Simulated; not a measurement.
System: LaH$_{3}$C$_{3}$O$_{6}$.

Input

```
crystal:
  lattice:
    - [5.292242182, 3.0554774484, 1.3509245903]
    - [-5.292242182, 3.0554774484, 1.3509245903]
    - [0.0, -6.1109548968, 1.3509245903]
  atoms:
    - { symbol: La, position: [0.0074443981, 0.0074443981, 0.0074443981] }
    - { symbol: H, position: [0.8568434379, 0.3740872063, 0.3740872063] }
    - { symbol: H, position: [0.3740872063, 0.8568434379, 0.3740872063] }
    - { symbol: H, position: [0.3740872063, 0.3740872063, 0.8568434379] }
    - { symbol: C, position: [0.1569339881, 0.616360583, 0.616360583] }
    - { symbol: C, position: [0.616360583, 0.1569339881, 0.616360583] }
    - { symbol: C, position: [0.616360583, 0.616360583, 0.1569339881] }
    - { symbol: O, position: [0.2918355532, 0.8893410791, 0.8893410791] }
    - { symbol: O, position: [0.8893410791, 0.2918355532, 0.8893410791] }
    - { symbol: O, position: [0.8893410791, 0.8893410791, 0.2918355532] }
    - { symbol: O, position: [0.340376749, 0.5954945684, 0.5954945684] }
    - { symbol: O, position: [0.5954945684, 0.340376749, 0.5954945684] }
    - { symbol: O, position: [0.5954945684, 0.5954945684, 0.340376749] }
basis:
  ecutwfc: 420
kpoints:
  mp_grid: { grid: [6, 6, 6] }
hamiltonian:
  xc: lda
scf:
  occupations: { method: fixed }
output:
  forces: true
  stress: true
  eigenvalues: true
  write_density: true
  write_potential: true
  elf: true
  volumetric_format: npy
relax:
  adjacent_minimum: "off"
  f_tol: 0.001
  max_steps: 60
  cell: { stress_tol: 0.01 }
```

Launched as:

```sh
dft run input.yaml --threads 4 --pin off --max-ram 10240MiB --backend cpu --events-out ev --progress --plain --runs-dir out
```

Below, planes, directions and counts refer to the conventional cell (a = 10.58 Å, b = 10.58 Å, c = 4.06 Å, α = 90.00°, β = 90.00°, γ = 120.00°).

The fields are those of the run's last geometry, not of the input's.

Space group R3m; a structure from a database of computed crystals, not necessarily the ambient phase.

Level of theory: DFT LDA, scalar-relativistic, plane waves, PAW.

### What will maps of the valence pseudo-density and electron localisation function show?

C–O (1.25 Å): ρ at the midpoint is about 3.1 e/Å³; the ELF peaks at about 0.85 between the atoms (inside overlapping PAW spheres, so only a guide): a short, strongly polar bond.
La–O (2.46 Å): ρ at the midpoint is about 0.41 e/Å³; the ELF is about 0.20 at the midpoint: a largely ionic contact.

### Does the calculation make it a metal, or give it a gap?

It is gapped, with a Kohn–Sham gap of 3.9 eV on the k-point mesh, an upper bound to the gap of this method.

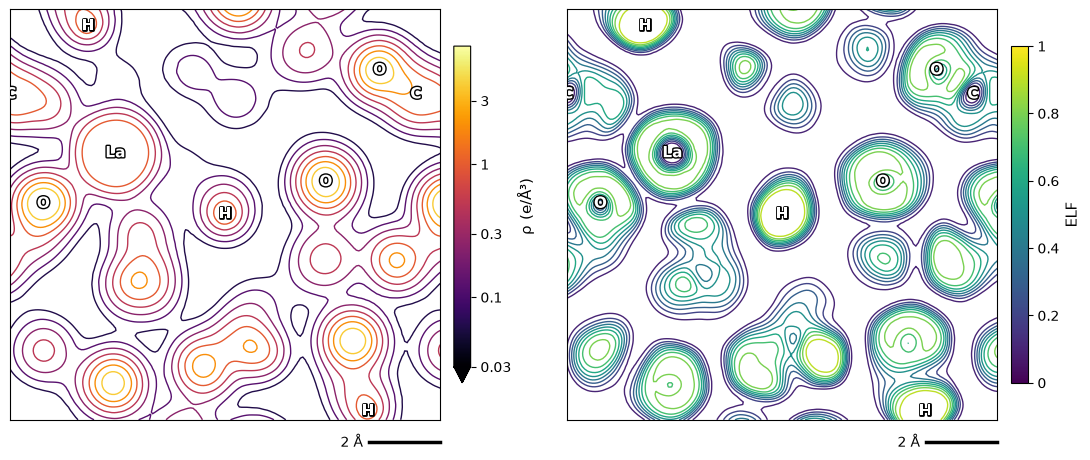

Computed valence pseudo-density and electron localisation function on the (111) plane of the conventional cell, in this order. Atoms just off the plane (H, 0.5 Å away, C, 0.3 Å away and O, 0.3 Å away) can leave unmarked features too.

The density is the valence pseudo-density of a PAW calculation; it isn't the true density close to the nuclei.

The LDA cell relaxation behind this (13 atoms in its input) took 44 s of wall time on 4 threads of Intel Xeon at 2.5 GHz (Skylake/Cascade Lake), with a peak memory of 0.57 GiB. The host was shared, so the time is rough. The program was a development build.
